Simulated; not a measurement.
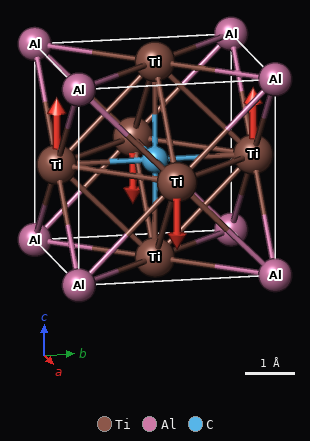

Phonons of crystalline Ti3AlC at 0.98 times its rest volume, at the zone centre. The optical levels lie at 235 (×3), 269 (×3), 270 (×3), 725 (×3) cm⁻¹. One mode is drawn. Displacements are drawn as red arrows; their common scale and sign are arbitrary. The picture is a ball-and-stick view of the cell of the calculation, seen slightly off an axis.

These are results of an electronic-structure code, DFT PBEsol, scalar-relativistic, plane waves, PAW, not measurements. Settings: plane-wave cutoff 420 eV; k-point mesh 8 × 8 × 8; occupations fermi dirac; smearing width 0.15 eV; no spin polarisation.

The frequencies depend somewhat on the k-mesh and the smearing.

Question: To which level does it belong?

Answer: The level at 269 cm⁻¹. This is the T₂u mode (triply degenerate; one member of the set is drawn), optical level 2 of 4, counted from below, silent by symmetry (neither infrared- nor Raman-active). The Al and C atoms stay at rest; all motion is along c; atoms of one kind move against one another, with no net shift of their sublattice.

The PBEsol phonon run behind this took 31 s of wall time on 2 threads of Intel Xeon 6975P-C (Granite Rapids), with a peak memory of 1.2 GiB. Launch command: `dft run input.yaml --threads 2 --pin off --max-ram 7168MiB --backend cpu --events-out ev --progress --plain --runs-dir out`. The host was shared, so the time is rough. The program was a development build.
